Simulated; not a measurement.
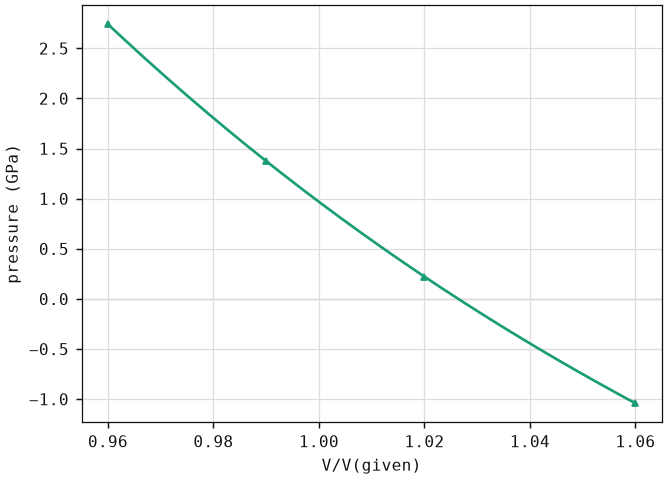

The plot gives the computed pressure against V/V(given) for CdTe, space group P6_3mc (No. 186).

The given structure:
```yaml
crystal:
  lattice:
    - [4.63330, 0.00000, 0.00000]
    - [-2.31660, 4.01250, 0.00000]
    - [0.00000, 0.00000, 7.60240]
  atoms:
    - { symbol: Cd, position: [0.33333, 0.66667, 0.00036] }
    - { symbol: Cd, position: [0.66667, 0.33333, 0.50036] }
    - { symbol: Te, position: [0.33333, 0.66667, 0.37464] }
    - { symbol: Te, position: [0.66667, 0.33333, 0.87464] }
```

Method: periodic Kohn-Sham DFT of a crystal at fixed atoms, scaled to the stated factor times the given cell; pressure positive in compression. Level: PBE.

- method: frozen-core PAW
- relativity: scalar
- k mesh: 8×8×4
- occupations: Fermi–Dirac
- smearing width: 0.01 eV
- wave cutoff: 420 eV
- PAW set: soft_2

V(given) is 35.33 Å³/atom.

From this curve and the settings, what does the calculation give for the largest field gradient Vzz at the same points?

The largest field gradient Vzz falls from 0.877 1e21 V/m² at V/V(given) 0.96 to 0.741 1e21 V/m² at 1.06.

```
V/V(given)  largest field gradient Vzz (1e21 V/m²)
      0.96                                   0.877
      0.99                                   0.835
      1.02                                   0.793
      1.06                                   0.741
```

Note: field gradient without spin-orbit coupling on heavy atoms; no spin-orbit coupling on heavy atoms; the atomic fractions, and in a volume scan the shape, are frozen while scaling, which makes layered, chain and framework solids too stiff.

Time and hardware: 4 timed runs behind this (inputs of 4 atoms) needed 9 to 11 s of wall time each, on one thread of Intel Xeon 6975P-C (Granite Rapids). Launch command: `dft run input.yaml --threads 1 --pin off --max-ram 4096MiB --backend cpu --events-out ev --progress --plain --runs-dir out`. The hosts were shared with other jobs. The program was a development build.
